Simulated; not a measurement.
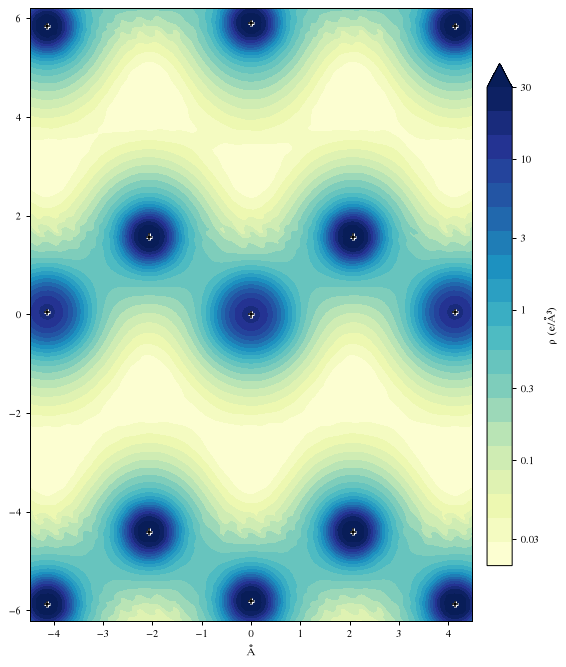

The valence electron density on a plane through atoms (crosses mark nuclei in the plane).

Level of theory: DFT PBEsol, scalar-relativistic, plane waves, PAW.

Candidates:
A. Sn3Ge13, a = 14.34 Å, b = 8.27 Å, c = 8.27 Å, α = 90.00°, β = 125.19°, γ = 90.00°. Space group Cm; a generated structure, not necessarily the stable one.
B. Sb2Ru, a = 5.96 Å, b = 6.66 Å, c = 3.18 Å, α = 90.00°, β = 90.00°, γ = 90.00°. Space group Pnnm; computed without spin polarisation.

Q: Which system is this?

A: Candidate A: Sn3Ge13 on the (101̄) plane of the conventional cell, which holds Sn and Ge. Sn–Ge (2.57 Å): ρ is about 0.46 e/Å³ halfway. Ge–Ge (2.50 Å): ρ is about 0.47 e/Å³ halfway.

Timing: of two timed runs behind this, the shorter needed 1.8 min of wall time and the longer 2.3 min, on 4 threads of Arm Neoverse V2 or Intel Xeon Platinum 8259CL (Skylake/Cascade Lake). Shared hosts; development build.
